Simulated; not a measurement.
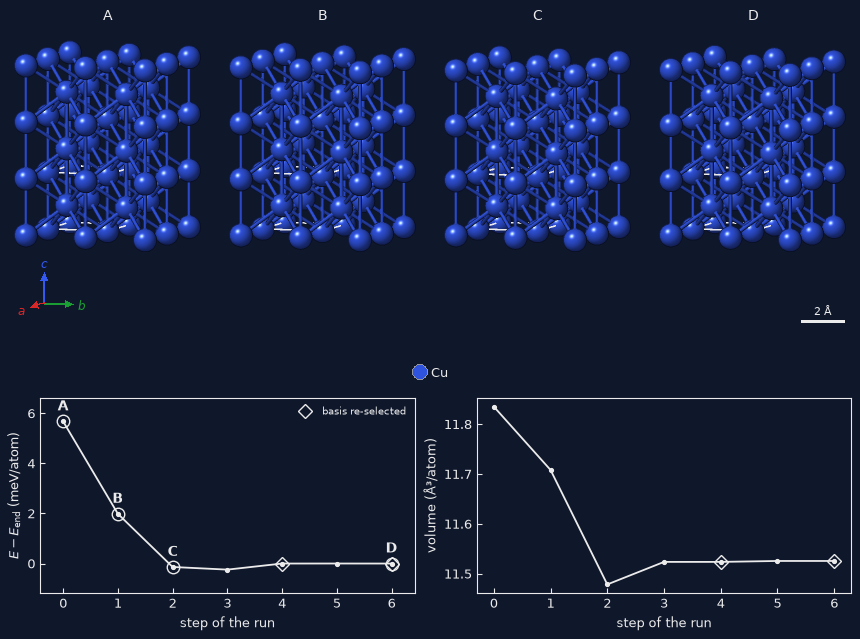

Frames of a relaxation of a crystal of Cu (set up in I4/mmm), marked on the history of the run. Style: ball-and-stick. Shown: the cell of the calculation, repeated 2 × 2 × 3 with one cell outlined, slightly off an axis.

Case: biaxial strain in the a-b plane of +3.0 %; c and atoms relaxed.

All numbers below come from DFT PBEsol, scalar-relativistic, plane waves, PAW.

Input
```yaml
crystal:
  lattice:
    - [2.9768889631, 0.0, 0.0]
    - [0.0, 2.9768889631, 0.0]
    - [0.0, 0.0, 2.671054139]
  atoms:
    - { symbol: Cu, position: [0.0, 0.0, 0.0] }
    - { symbol: Cu, position: [0.5, 0.5, 0.5] }
basis:
  ecutwfc: 420
kpoints:
  mp_grid: { grid: [18, 18, 20] }
hamiltonian:
  xc: pbesol
scf:
  occupations: { method: gaussian, width: 0.1 }
output:
  forces: true
  stress: true
  eigenvalues: true
relax:
  adjacent_minimum: "off"
  f_tol: 0.008
  max_steps: 40
  cell: { stress_tol: 0.015, fix: [a, b, gamma] }
```

Launched with:
```bash
dft run input.yaml --threads 1 --pin off --max-ram 2560MiB --backend cpu --events-out ev --progress --plain --runs-dir out
```

What happens along the run?

The energy falls by 5.7 meV per atom in 4 accepted moves (6 points after the start). All forces vanish by symmetry, so only the cell relaxes. Pressure: −5.92 GPa at the start and −1.86 GPa at the end. The SCF was repeated twice at an unchanged geometry on a basis and grid sized afresh for the cell, which shifted the energy by 0.2 meV per atom at most. No atom moves by more than 0.005 Å relative to the cell. Cell: a = b unchanged at 2.977 Å, c 2.671 → 2.601 Å (−2.6 %). Volume −2.6 %. Near-neighbour distances that change, for instance: Cu1–Cu1 2.671 → 2.601 Å, Cu1–Cu2 2.493 → 2.474 Å. The space group stays I4/mmm (No. 139). Energy changes below include the shifts from bases selected anew. From step 0 to 1: volume −1.1 %, energy −3.7 meV per atom. From step 1 to 2: volume −2.0 %, energy −2.1 meV per atom. From step 2 to 6: volume +0.4 %, energy +0.1 meV per atom.

```
step  E − E(0), meV/atom  pressure, GPa  volume, Å³/atom                      note
   0                0.00          -5.92           11.835                          
   1               -3.69          -4.36           11.708                          
   2               -5.81          -1.19           11.479                          
   3               -5.92          -1.85           11.524                          
   4               -5.68          -1.83           11.524  same geometry, new basis
   5               -5.68          -1.86           11.526                          
   6               -5.68          -1.86           11.526  same geometry, new basis
```

Timing: the PBEsol cell relaxation behind this (2 atoms in its input) took 95 s of wall time on one thread of Arm Neoverse V2, with a peak memory of 0.54 GiB. The host was shared, and the program was a development build.
